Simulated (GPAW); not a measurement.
# GaSe (R3m) in GPAW: single point with PBE

Aim: the single point of GaSe with PBE.

Everything below comes from runs of GPAW 26.7.0. Logs are shortened: lines on timing, memory, paths and dates and some standing lists are left out, and cuts for length are marked. The log counts tension as positive stress, the text compression.

## Step 1: Starting point

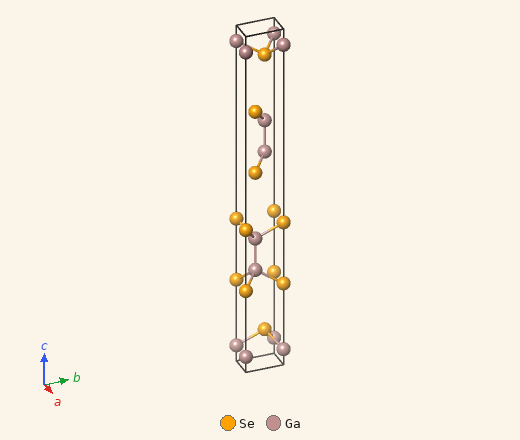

The structure, seen slightly off an axis (selenium orange, gallium pink).

Measurements of this composition are mostly on another form, of space group No. 187.

## Step 2: Single point, PBE

Input file run.py:

```python
from ase.dft.bandgap import bandgap
from ase.io import read, write
from ase.units import GPa
from gpaw import GPAW, PW

atoms = read('GaSe.xyz')

calc = GPAW(mode=PW(500),
            xc='PBE',
            kpts={'size': (7, 7, 7), 'gamma': True},
            occupations={'name': 'fermi-dirac', 'width': 0.05},
            nbands=20,
            maxiter=120,
            txt='gpaw.txt')
atoms.calc = calc
energy = atoms.get_potential_energy()
forces = atoms.get_forces()
stress = atoms.get_stress()
calc.write('gs.gpw')
write('result.traj', atoms)
print(f'Energy: {energy:.6f} eV')
print('Forces (eV/A):')
print(forces.round(4))
print('Stress (GPa):', (stress / GPa).round(3))
print('Fermi level:', round(calc.get_fermi_level(), 4), 'eV')
print(f'Gap: {bandgap(calc)[0]:.4f} eV, direct: {bandgap(calc, direct=True)[0]:.4f} eV')
```

Input file GaSe.xyz:

```xyz
4
Lattice="1.8870902652 1.0895120726 8.7046986292 -1.8870902652 1.0895120726 8.7046986292 0.0000000000 -2.1790241452 8.7046986292" Properties=species:S:1:pos:R:3 pbc="T T T"
Se     0.0000000000      0.0000000000     15.0410577612
Se     0.0000000000      0.0000000000     19.7859289216
Ga     0.0000000000      0.0000000000     24.9008224579
Ga     0.0000000000      0.0000000000      1.2224906610
```

Potentials or basis: GPAW PAW data sets (gpaw-data 1.2.1), pw.

Launch:

```console
$ OMP_NUM_THREADS=1 python run.py
```

gpaw.txt:

```text
__  _  _
 | _ |_)|_||  |
 |__||  | ||/\| - 26.7.0

Input parameters:
  mode=PW(ecut=500.0),
  kpts=MonkhorstPack(size=(7, 7, 7), gamma=True),
  maxiter=120,
  nbands=20,
  occupations=Occupations(name='fermi-dirac', width=0.05),
  xc=XC(name='PBE')

Diagonalizing LCAO Hamiltonian
Converting LCAO to pw mode

       Ga

       Se

       Se

       Ga

Atoms  # Å, Bohr magnetons
|   | symbol |        x |        y |         z |    initial magnetic moments |
|---|--------|----------|----------|-----------|-----------------------------|
| 0 |     Se | 0.000000 | 0.000000 | 15.041058 | ( 0.0000,  0.0000,  0.0000) |
| 1 |     Se | 0.000000 | 0.000000 | 19.785929 | ( 0.0000,  0.0000,  0.0000) |
| 2 |     Ga | 0.000000 | 0.000000 | 24.900822 | ( 0.0000,  0.0000,  0.0000) |
| 3 |     Ga | 0.000000 | 0.000000 |  1.222491 | ( 0.0000,  0.0000,  0.0000) |

Unit cell  # Å
| periodic |         x |         y |        z |  lengths |    angles |
|----------|-----------|-----------|----------|----------|-----------|
|      yes |  1.887090 |  1.089512 | 8.704699 | 8.973289 | 24.279965 |
|      yes | -1.887090 |  1.089512 | 8.704699 | 8.973289 | 24.279965 |
|      yes |  0.000000 | -2.179024 | 8.704699 | 8.973289 | 24.279965 |

Number of symmetries: 6
Symmetry operations  # r_c * U_cc + t_c -> r_c
|   | kind |            matrix            |
|---|------|------------------------------|
| 0 |  E   |  1, 0, 0,  0, 1, 0,  0, 0, 1 |
| 1 |  σ   |  1, 0, 0,  0, 0, 1,  0, 1, 0 |
| 2 |  σ   |  0, 1, 0,  1, 0, 0,  0, 0, 1 |
| 3 |  C3  |  0, 1, 0,  0, 0, 1,  1, 0, 0 |
| 4 |  C3  |  0, 0, 1,  1, 0, 0,  0, 1, 0 |
| 5 |  σ   |  0, 0, 1,  0, 1, 0,  1, 0, 0 |

BZ-sampling:
  Number of BZ points: 343
  Number of IBZ points: 44

  Monkhorst-Pack size: [7, 7, 7]
  Monkhorst-Pack shift: [0, 0, 0]

K-points  # in reciprocal-cell coordinates
|     |                                coordinates |     weight |
|-----|--------------------------------------------|------------|
|   0 | (  0.00000000,   0.00000000,   0.00000000) | 0.00291545 |
|   1 | (  0.14285714,   0.00000000,  -0.14285714) | 0.01749271 |
|   2 | (  0.14285714,   0.00000000,   0.00000000) | 0.01749271 |
|   3 | (  0.14285714,   0.14285714,  -0.14285714) | 0.01749271 |
|   4 | (  0.14285714,   0.14285714,   0.00000000) | 0.01749271 |
|   5 | (  0.14285714,   0.14285714,   0.14285714) | 0.00583090 |
|   6 | (  0.28571429,  -0.14285714,  -0.14285714) | 0.01749271 |
|   7 | (  0.28571429,   0.00000000,  -0.28571429) | 0.01749271 |
|   8 | (  0.28571429,   0.00000000,  -0.14285714) | 0.03498542 |
|   9 | (  0.28571429,   0.00000000,   0.00000000) | 0.01749271 |
| ... |                                            |            |
|  43 | (  0.42857143,   0.42857143,   0.42857143) | 0.00583090 |

Plane wave coefficients: 2744
Cutoff: 500.0 eV

Spin-components: 1 (collinear spins)
Bands:           20
Projectors:      20
Spin-degeneracy: 2
Datatype:        complex128

Parallelization:
  kpt:    1
  domain: 1
  band:   1

Density:
  Valence electrons: 18.0
  Components: 1
  Grid points: [48 48 48]
  Charge: 0.0  # |e|

Potential:
  Grid points: [48 48 48]

species:
  Se:
    name:    Selenium
    Z:       34.0
    valence: 6
    core:    28
    charge:  0.0  # [|e|]
    compensation charges:
      type: gauss
      rc: 0.27  # [Å]
      lmax: 2
    cutoffs:
      filter: 1.77  # [Å]
      core: 2.67  # [Å]
    projectors
    | kind |    occ | energy [eV] | rcut [Å] |
    |------|--------|-------------|----------|
    |   4s |  2.000 |     -17.277 |    0.847 |
    |   4p |  4.000 |      -6.512 |    1.005 |
    |    s |        |       9.935 |    0.847 |
    |    p |        |      20.699 |    1.005 |
    |    d |        |       0.000 |    0.847 |

    Using partial waves for Se as LCAO basis

  Ga:
    name:    Gallium
    Z:       31.0
    valence: 3
    core:    28
    charge:  0.0  # [|e|]
    compensation charges:
      type: gauss
      rc: 0.37  # [Å]
      lmax: 2
    cutoffs:
      filter: 2.06  # [Å]
      core: 4.17  # [Å]
    projectors
    | kind |    occ | energy [eV] | rcut [Å] |
    |------|--------|-------------|----------|
    |   4s |  2.000 |      -8.945 |    1.164 |
    |   4p |  1.000 |      -2.580 |    1.164 |
    |    s |        |      18.266 |    1.164 |
    |    p |        |      24.631 |    1.164 |
    |    d |        |       0.000 |    1.164 |

    Using partial waves for Ga as LCAO basis

Reference energy: -237976.407319  # eV

eigensolver:
  PPCG
  Converge bands: occupied
  niter=2

density mixing:
  MSR1-Mixer
  Pratt-step length: 0.05
  Maximum mixing coefficient: 0.75
  Old densities: 10
  SVD Regularization: 0.005
  Good broyden scale: 1.0
  Trust region scale: 1.0
  Backstep threshold: 4.0
  History deletion threshold: 6.0
  Fourier metric: weight=20.0, sigma=0.015

occupation numbers:
  Fermi-Dirac:
    width: 0.0500  # eV

poisson solver:
  ecut: 4000.0  # eV

xc functional:
  name: PBE with 2 nearest neighbor stencil

convergence criteria:
- Maximum [total energy] change in last 3 cyles: 0.0005 eV / valence electron
- Maximum integral of absolute [dens]ity change: 0.0001 electrons / valence electron
- Maximum integral of absolute [eigenst]ate change: 4e-08 eV^2 / valence electron
maximum number of iterations: 120

SCF iterations
|iter     | |      energy | eigst |  dens |
|---------|-|-------------|-------|-------|
|iter:   1| |  -15.300272 | -0.50 |       |
|iter:   2| |  -15.275288 | -2.39 | -0.98 |
|iter:   3| |  -15.206591 | -2.20 | -1.01 |
|iter:   4| |  -15.203529 | -2.36 | -1.45 |
|iter:   5| |  -15.145522 | -3.03 | -1.54 |
|iter:   6| |  -15.145971 | -4.70 | -2.27 |
|iter:   7| |  -15.146041c| -5.68 | -2.83 |
|iter:   8| |  -15.146045c| -6.83 | -3.52 |
|iter:   9| |  -15.146045c| -7.95c| -4.12c|

Converged in 9 steps
Energy contributions relative to reference atoms: (reference = -237976.407319)

Energy contributions:
  Kinetic:          42.427347
  Coulomb:         -38.287609
  Zero:             -0.009455
  External:          0.000000
  Xc:              -19.276329
  Entropy:          -0.000000
  Spinorbit:         0.000000
  ----------------------------
  Free energy:     -15.146045
  Extrapolated:    -15.146045

dipole moment: (-0.000000, 0.000000, 20.306530)  # |e|*Ang

Fermi level: 4.150
Eigenvalues  # (at kpt = [0.000, 0.000, 0.000])
| band index |      eig [eV] | occ [0-2] |
|------------|---------------|-----------|
|          0 |       -10.350 |     2.000 |
|          1 |       -10.146 |     2.000 |
|          2 |        -3.076 |     2.000 |
|          3 |        -0.057 |     2.000 |
|          4 |         2.394 |     2.000 |
|          5 |         2.394 |     2.000 |
[... 9 lines left out ...]
|         15 |        10.130 |     0.000 |
|         16 |        10.380 |     0.000 |
|        ... |               |           |
|         19 |        13.096 |     0.000 |

Gap: 1.454 eV
Transition (v -> c):
  (s=0, k=43, n=8, [0.43, 0.43, 0.43]) -> (s=0, k=43, n=9, [0.43, 0.43, 0.43])
No difference between direct/indirect transitions

Forces  # eV/Ang
|       x |       y |        z |
|---------|---------|----------|
| 0.00000 | 0.00000 | -0.38113 |  # Se   0
| 0.00000 | 0.00000 |  0.38919 |  # Se   1
| 0.00000 | 0.00000 |  0.11082 |  # Ga   2
| 0.00000 | 0.00000 | -0.11820 |  # Ga   3

Stress tensor  # eV/Ang^3
|         x |         y |         z |
|-----------|-----------|-----------|
| -0.015239 |  0.000000 |  0.000000 |
|  0.000000 | -0.015239 | -0.000000 |
|  0.000000 | -0.000000 | -0.015187 |

# Writing to gs.gpw (mode='')
```

It took 7.4 min on 1 thread of Intel Xeon at 2.50GHz (Skylake/Cascade Lake), shared host; peak memory 0.33 GiB.

What came out:

- Free energy: -15.1460 eV
- Pressure: 2.4 GPa
- Largest force: 0.389 eV/Å
- Band gap on the k mesh: 1.45 eV, direct

Forces on the atoms (eV/Å):
```
Se   0.000  0.000 -0.381
Se   0.000  0.000  0.389
Ga   0.000  0.000  0.111
Ga   0.000  0.000 -0.118
```

Caveat: the cutoff is short for stress and forces, so pressures can be off by a GPa or more; an odd mesh through Γ misses points on the zone boundary, where band edges often lie; the program warned that so skewed a cell can give wrong results.
